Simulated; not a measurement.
```yaml
crystal:
  lattice:
    - [4.47875, 0.00000, 0.00000]
    - [0.00000, 4.52951, 0.00000]
    - [0.00000, 0.00000, 3.03751]
  atoms:
    - { symbol: V, position: [0.50000, 0.50000, 0.00000] }
    - { symbol: V, position: [0.00000, 0.00000, 0.50000] }
    - { symbol: O, position: [0.79027, 0.19167, 0.00000] }
    - { symbol: O, position: [0.20973, 0.80833, 0.00000] }
    - { symbol: O, position: [0.70973, 0.69167, 0.50000] }
    - { symbol: O, position: [0.29027, 0.30833, 0.50000] }
```

Space group Pnnm; a cell that goes back to a database of computed crystals (as listed there, or changed since), not necessarily the ambient phase; computed pressure about −3 GPa in this cell; spin-polarised.

Computed with Kohn-Sham DFT of a periodic cell, RPBE, built-in PAW.

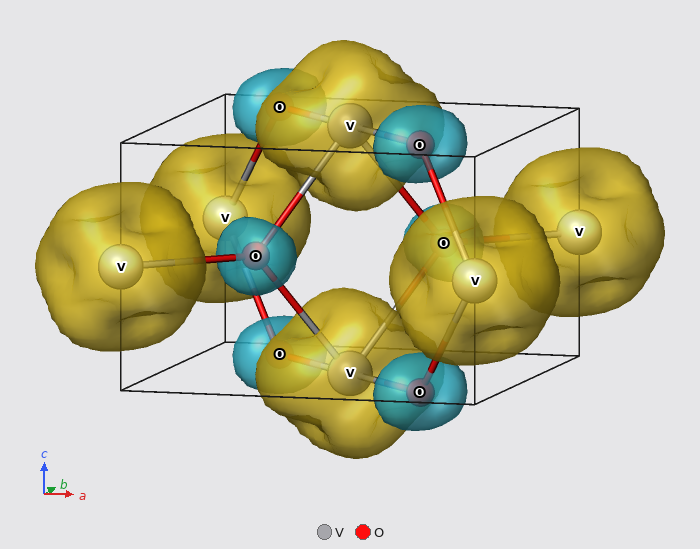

VO2. Isosurfaces of the magnetisation density (up minus down) at +0.05 (yellow) and −0.05 e/Å³ (cyan), seen at an oblique angle. Sticks mark near contacts.

In a PAW calculation such maps are meaningful between the atoms, not at the nuclei.

Question: Which atoms carry the moments, and with what signs?

Answer: The largest spin moments sit on V: +0.9 μB (×2) in one cell of 6 atoms, with smaller moments on other sites: O (up to −0.07 μB): parallel moments (a ferromagnetic arrangement) in this solution. The cell of the calculation (6 atoms) carries 2.0 μB of net spin moment.

Cost: the RPBE band structure behind this (6 atoms in its input) took 15 s on 2 threads of Intel Xeon 6975P-C (Granite Rapids), with a peak memory of 0.63 GiB. Launch command: `dft run input.yaml --threads 2 --pin off --max-ram 5632MiB --backend cpu --events-out ev --progress --plain --runs-dir out`. The host was shared, and the program was a development build.
